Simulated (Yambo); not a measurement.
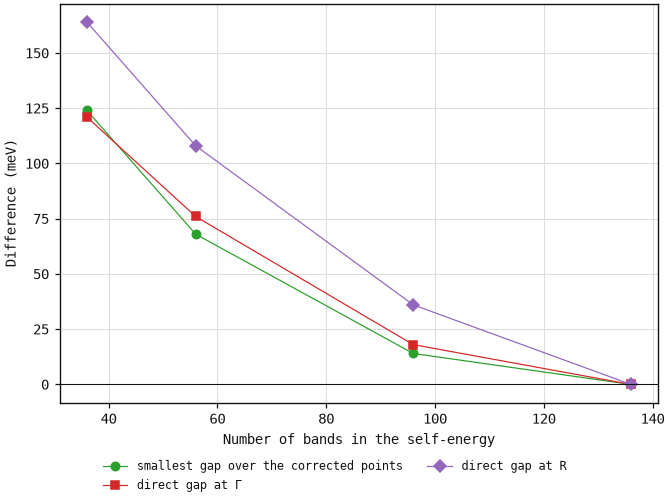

G0W0 gaps of ScF₃, space group Pm-3m (No. 221), 4 atoms in the cell (cubic a = 4.012 Å) as the number of bands in the self-energy is raised, all else fixed. The plot shows differences from the last run. Method: LDA, PseudoDojo 0.4.1 SR LDA standard, no spin polarisation, no spin-orbit coupling, 4×4×4 k mesh, 1143 eV cutoff, fixed occupations (Yambo 5.3.0); in the last run, G0W0 with frequency dependence of W plasmon pole, bands in the response 136, bands in the self-energy 136, cutoff of the response matrix 12 Ry and cutoff of exchange and Vxc 84 Ry.

Which number of bands in the self-energy is enough for 10 meV?

The smallest gap over the corrected points starts +124 meV from the last run and still moves by 14 meV in the last step, from 96 to 136. The direct gap at Γ starts +121 meV from the last run and still moves by 18 meV in the last step, from 96 to 136. The direct gap at R starts +164 meV from the last run and still moves by 36 meV in the last step, from 96 to 136. This holds at the response cutoff of these runs; a larger one needs more bands.

| number of bands in the self-energy | smallest gap over the corrected points (eV) | direct gap at Γ (eV) | direct gap at R (eV) |
| --- | --- | --- | --- |
| 36 | 11.548 | 12.091 | 13.457 |
| 56 | 11.492 | 12.046 | 13.401 |
| 96 | 11.438 | 11.988 | 13.329 |
| 136 | 11.424 | 11.970 | 13.293 |

The settings that aren't varied aren't converged either.

Run times: 4 timed runs behind this (inputs of 4 atoms) took 55 s to 3.2 min of wall time each, on one thread of AMD EPYC 7R43 (Zen 3). The hosts were shared with other jobs. The ground-state runs before Yambo's aren't counted.
